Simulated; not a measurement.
**HfO$_{2}$: density, localisation and related maps**

The calculation's input:

```
crystal:
  lattice:
    - [5.118, 0.0, 0.0]
    - [0.0, 5.1857, 0.0]
    - [-0.8586630598, 0.0, 5.2138671406]
  atoms:
    - { symbol: Hf, position: [0.2755, 0.4603, 0.708] }
    - { symbol: Hf, position: [0.7245, 0.9603, 0.792] }
    - { symbol: Hf, position: [0.7245, 0.5397, 0.292] }
    - { symbol: Hf, position: [0.2755, 0.0397, 0.208] }
    - { symbol: O, position: [0.0742, 0.1684, 0.8467] }
    - { symbol: O, position: [0.9258, 0.6684, 0.6533] }
    - { symbol: O, position: [0.9258, 0.8316, 0.1533] }
    - { symbol: O, position: [0.0742, 0.3316, 0.3467] }
    - { symbol: O, position: [0.4487, 0.7419, 0.9801] }
    - { symbol: O, position: [0.5513, 0.2419, 0.5199] }
    - { symbol: O, position: [0.5513, 0.2581, 0.0199] }
    - { symbol: O, position: [0.4487, 0.7581, 0.4801] }
hamiltonian:
  xc: blyp
  pseudopotentials: { kind: paw }
kpoints:
  mp_grid: { grid: [4, 4, 4] }
scf:
  occupations: { method: fermi_dirac, width: 0.05 }
output:
  forces: true
  stress: true
  eigenvalues: true
  write_density: true
  write_potential: true
  elf: true
  volumetric_format: npy
relax:
  f_tol: 0.01
  max_steps: 40
  cell: { stress_tol: 0.05 }
```

Run with:

```sh
dft run input.yaml --threads 4 --pin off --max-ram 11264MiB --backend cpu --events-out ev --progress --plain --runs-dir out
```

Below, planes, directions and counts refer to the conventional cell (a = 5.21 Å, b = 5.24 Å, c = 5.42 Å, α = 90.00°, β = 99.60°, γ = 90.00°).

The fields are those of the run's last geometry, not of the input's.

Space group P2₁/c.

Theory: Kohn-Sham DFT of a periodic cell, BLYP, built-in PAW.

In a PAW calculation such maps are meaningful between the atoms, not at the nuclei.

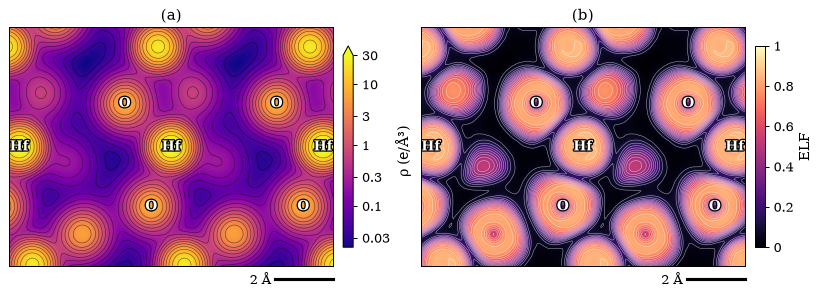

Figure 1. (a) valence pseudo-density; (b) electron localisation function on the (011̄) plane of the conventional cell.

Interpret the plot.

Answer. The section cuts through Hf and O sites. Atoms just off the plane (Hf, 0.3 Å away and O, 0.3 Å away) can leave unmarked features too. Hf–O (2.17 Å): ρ is about 0.62 e/Å³ halfway; the ELF peaks at about 0.85 in the valence shell of O, 0.6 Å from its nucleus, and drops to about 0.15 between the two atoms: no shared electron pair shows on this line. Between the atoms the lowest density in this plane is 0.02 e/Å³. The features right at Hf lie inside the PAW spheres, where the map follows smoothed inner orbitals and isn't to be read closely.

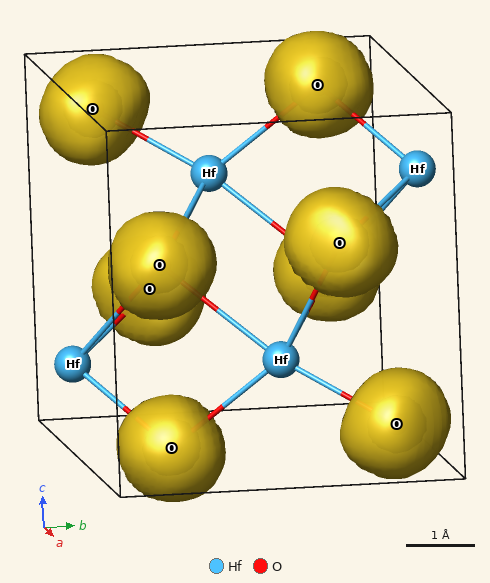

Figure 2. Isosurface of the ELF at 0.75 (yellow), seen slightly off an axis. Core shells and regions of very low density are left out. Sticks mark near contacts.

Where are the electrons localised?

Answer. The surface consists of eight regions wrapped around O (the valence shell of each), counted in one cell of 12 atoms. Regions shared between cells count once.


Hf–O (2.06 Å): the ELF peaks at about 0.80 in the valence shell of O, 0.6 Å from its nucleus, and drops to about 0.20 between the two atoms (no shared electron pair shows on this line).

Does the calculation make it a metal, or give it a gap?

Answer. It is gapped, with a Kohn–Sham gap of 4.1 eV on the k-point mesh, an upper bound to the gap of this method.

The BLYP cell relaxation behind this (12 atoms in its input) needed 97 s (wall time) on 4 threads of Arm Neoverse V2, with a peak memory of 0.77 GiB. The host was shared, and the program was a development build.
